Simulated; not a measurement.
```yaml
crystal:
  lattice:
    - [3.31500, 0.00000, 0.00000]
    - [0.00000, 3.31500, 0.00000]
    - [0.00000, 0.00000, 3.31500]
  atoms:
    - { symbol: Hg, position: [0.00000, 0.00000, 0.00000] }
    - { symbol: Mn, position: [0.50000, 0.50000, 0.50000] }
```

Space group Pm-3m; spin-polarised.

Method: Kohn-Sham DFT of a periodic cell, PBE, built-in PAW.

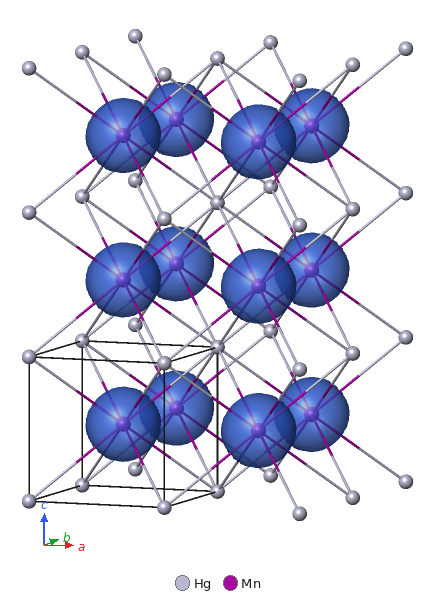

MnHg. Isosurface of the magnetisation density (up minus down) at +0.3 e/Å³ (blue), seen slightly off an axis. Sticks mark near contacts.

Where is the spin, and how is it ordered?

Answer. The spin density sits on Mn: +3.9 μB in one cell of 2 atoms: parallel moments, as they must be, since the calculation's own cell holds one magnetic site. The cell of the calculation (2 atoms) carries 3.9 μB of net spin moment.

Run time: the PBE single point behind this (2 atoms in its input) took 2.9 s of wall time on 2 threads of Intel Xeon Platinum 8559C (Emerald Rapids), with a peak memory of 0.4 GiB. The host was shared, and the program was a development build.
